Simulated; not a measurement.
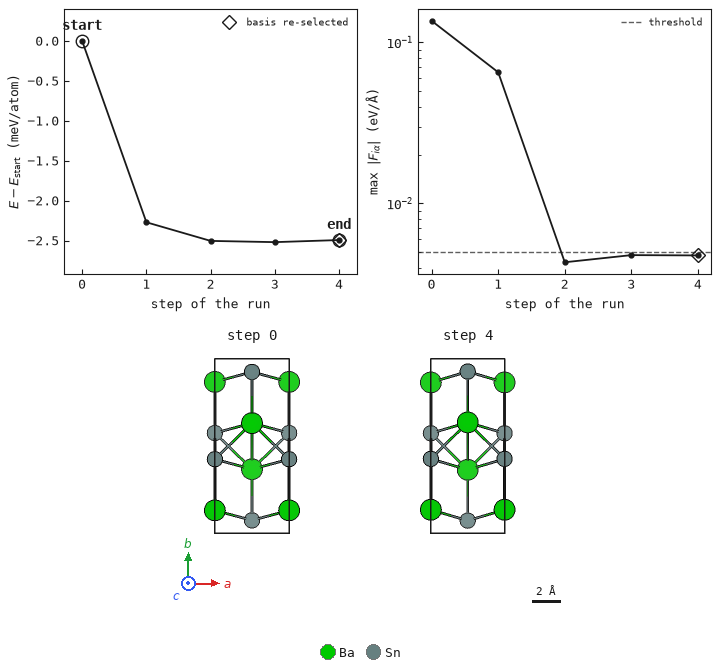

First and last geometry of a relaxation of crystalline BaSn (set up in Cmcm), with the history of the run. Style: ball-and-stick. Shown: the conventional cell (2 times the calculation's cell), along the c axis. Lengths and directions refer to the drawn axes.

Method: DFT PBEsol, scalar-relativistic, plane waves, PAW.

The input:
```yaml
crystal:
  lattice:
    - [2.655, -6.2425, 0.0]
    - [2.655, 6.2425, 0.0]
    - [0.0, 0.0, 4.65]
  atoms:
    - { symbol: Ba, position: [0.868, 0.132, 0.75] }
    - { symbol: Ba, position: [0.132, 0.868, 0.25] }
    - { symbol: Sn, position: [0.575, 0.425, 0.75] }
    - { symbol: Sn, position: [0.425, 0.575, 0.25] }
basis:
  ecutwfc: 420
kpoints:
  mp_grid: { grid: [8, 8, 8] }
hamiltonian:
  xc: pbesol
scf:
  occupations: { method: gaussian, width: 0.01 }
output:
  forces: true
  stress: true
  eigenvalues: true
relax:
  adjacent_minimum: "off"
  f_tol: 0.005
  max_steps: 80
  cell: { stress_tol: 0.05 }
```

Run as
```bash
dft run input.yaml --threads 1 --pin off --max-ram 2560MiB --backend cpu --events-out ev --progress --plain --runs-dir out
```

> What do the curves and the structures tell?

It converged. Over 3 accepted moves (4 points after the start) the energy falls by 2.5 meV per atom. Largest force component: 0.14 eV/Å at the start, 0.0048 eV/Å at the end. The pressure goes from −0.33 to 0.01 GPa. At 1 point the geometry stayed and the basis and grid were re-selected for the new cell (energy shift of less than 0.05 meV per atom at most each time). The largest moves relative to the cell, 0.045 Å, are those of Ba1 and Ba2. Ba2 goes along −b. Largest moves by element: Ba 0.045 Å, Sn 0.022 Å. The drawn cell changes as follows: a 5.310 → 5.270 Å (−0.8 %), b 12.485 → 12.492 Å (+0.1 %), c 4.650 → 4.629 Å (−0.5 %); the volume changes by −1.2 %. Near-neighbour distances that change, for instance: Ba1–Ba2 4.034 → 4.103 Å, Sn3–Sn4 2.985 → 2.951 Å, Ba1–Sn3 3.658 → 3.637 Å, Ba1–Sn4 3.600 → 3.592 Å. The space group stays Cmcm (No. 63). Cost: 2.8 min on 1 thread of Arm Neoverse V1, with other jobs on the host, peak memory 0.66 GiB.
